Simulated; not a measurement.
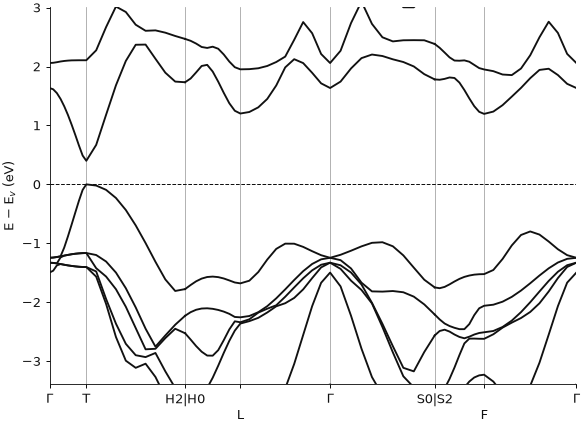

Band structure. Energies are counted from the top of the valence band.

> Which system does the plot belong to?
A. N, space group Pa-3, 8 atoms in the cell (cubic a = 5.561 Å); HSE06
B. InSe, space group R3m (No. 160), 4 atoms in the primitive cell, relaxed with r2SCAN+rVV10 (a = 4.021 Å, c = 25.232 Å (hexagonal axes)); PBE
C. SrC₂, space group I4/mmm (No. 139), 3 atoms in the primitive cell (a = 4.114 Å, c = 6.766 Å (tetragonal axes)); PBE

B. The material is gapped. The gap along this path is 0.40 eV and direct: both edges lie at T. The top valence level at T is a single band, not degenerate (spin aside). The top valence band spans 1.8 eV and the lowest conduction band 2.0 eV. A rhombohedral lattice: the path Γ–T–H2|H0–L–Γ–S0|S2–F–Γ runs through the special points of its Brillouin zone.

Level of theory: PBE, built-in PAW set, no spin polarisation, no spin-orbit coupling, 8×8×8 k mesh, 420 eV cutoff.

Spin-orbit coupling is left out, which matters for In and Se. LDA, GGA and most meta-GGA functionals understate gaps. In reduced coordinates of the cell that was run, L is (0.5, 0, 0) and F is (0.5, 0.5, 0).

Timing: 3 timed runs behind this (inputs of 3 to 8 atoms) needed 4 to 41 s of wall time each, on 2 to 4 threads of various AMD EPYC, Arm Neoverse and Intel Xeon processors, plus one NVIDIA H100 GPU for one of the runs. The hosts were shared with other jobs. The program was a development build.
